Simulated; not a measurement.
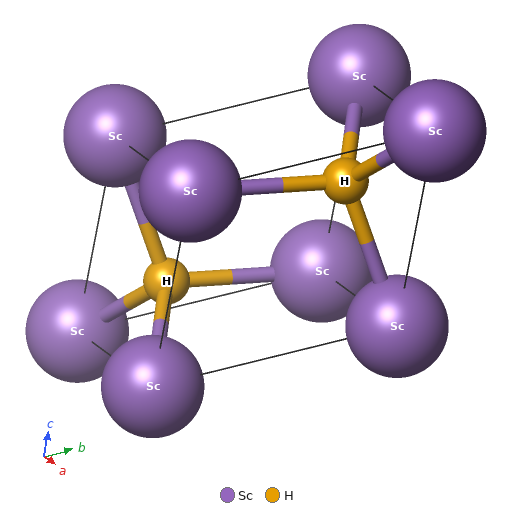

System: ScH₂, space group Fm-3m (No. 225). The picture shows the cell.

The given structure:
```yaml
crystal:
  lattice:
    - [0.00000, 2.39158, 2.39158]
    - [2.39158, 0.00000, 2.39158]
    - [2.39158, 2.39158, 0.00000]
  atoms:
    - { symbol: Sc, position: [0.00000, 0.00000, 0.00000] }
    - { symbol: H, position: [0.25000, 0.25000, 0.25000] }
    - { symbol: H, position: [0.75000, 0.75000, 0.75000] }
```

How it was computed, with an electronic-structure code: all atoms of one element of a crystal moved along a line, all else fixed, by plane-wave density functional theory with PAW datasets, free energies less that of the undisturbed cell; scalar-relativistic. Level: PBEsol, no spin polarisation.

wave cutoff 420 eV; k mesh 18×18×18; occupations Gaussian; smearing width 0.15 eV; k shift (0, 0, 0) (mesh steps); start as given; moved element H; direction (0, 0, 1) (Cartesian unit vector).

Predict the energy change and force along the direction (sum over moved atoms) against displacement. The displacement takes the values −0.500, −0.250, 0.000, 0.375 Å.

The energy rises on both sides of the starting structure, which is therefore the lowest of these points. The energy change is 0.8157 eV/cell at displacement −0.500 Å and 0.4687 eV/cell at 0.375 Å; the lowest computed point is at displacement 0.000 Å (0.0000 eV/cell), and no other minimum shows. The force along the direction (sum over moved atoms) falls from 3.08 eV/Å at displacement −0.500 Å to −2.44 eV/Å at 0.375 Å, and changes sign near 0.00 Å.

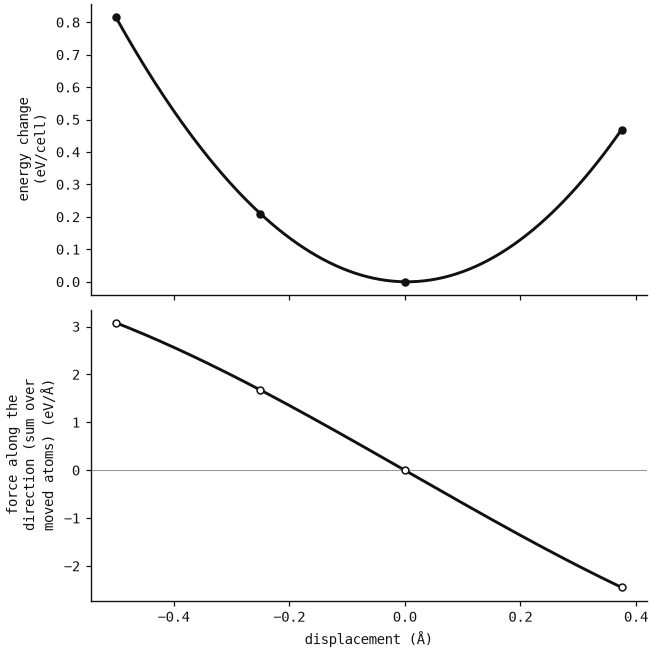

Limits of the calculation: reference crystal is not relaxed.

Cost: 4 of the runs behind this (PBEsol single point; inputs of 3 atoms) took 2.1 to 7.4 s of wall time each, on one thread (processor not recorded). The program was a development build.
